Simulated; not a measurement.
## Run report: AlN, geometry relaxation (part 3 of 3)

AlN (slab, 8 atoms in the cell); DFT LDA, scalar-relativistic, plane waves, PAW, PAW set soft_1, no spin polarisation; cutoff 420 eV, 9×6×1 k-mesh, Gaussian smearing of 0.05 eV. The structure derives from an entry of the Crystallography Open Database. The input holds or restrains some coordinates.

Geometry of the input (Å; fractional positions):
```
3.0887  0.0000  0.0000
0.0000  4.9430  0.0000
0.0000  0.0000  17.5665
Al 0.0000  0.9985  0.3985
N  0.0000  0.6165  0.3985
Al 0.5000  0.4985  0.4492
N  0.5000  0.1165  0.4492
Al 0.5000  0.9985  0.5508
N  0.5000  0.6165  0.5508
Al 0.0000  0.4985  0.6015
N  0.0000  0.1165  0.6015
```

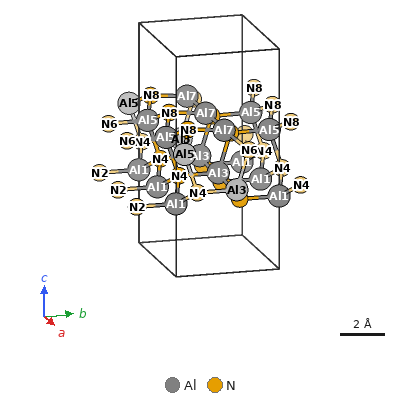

*The geometry at step 6 of the log (ball-and-stick view of the 2 × 1 repeat of the cell, with the vacuum cut short, seen slightly off an axis; neighbours outside the cell are drawn fainter; atoms are numbered from 1 in the order of the input).*

Summary

| quantity | value |
| --- | --- |
| outcome | converged under the restraints of the input |
| electrons treated | 32 |
| free energy | −3554.3585 eV |
| vacuum level above the Fermi level, top face | 4.73 eV |
| vacuum level above the Fermi level, bottom face | 4.46 eV |
| Fermi energy | −0.654 eV |
| gap on the k-point mesh | 1.50 eV |
| final volume | 268.19 Å³ |
| vacuum level above the Fermi level (upper face) | 4.73 eV |
| largest force (length of the vector) at the end, held atoms and coordinates included | 2.795 eV/Å |
| wall time | 59 s (CPU time 1.9 min) |
| peak memory | 0.52 GiB |

Remarks

Warnings of the run: the PAW datasets were made with another functional; the exchange-correlation potential is rough where the density is thin.
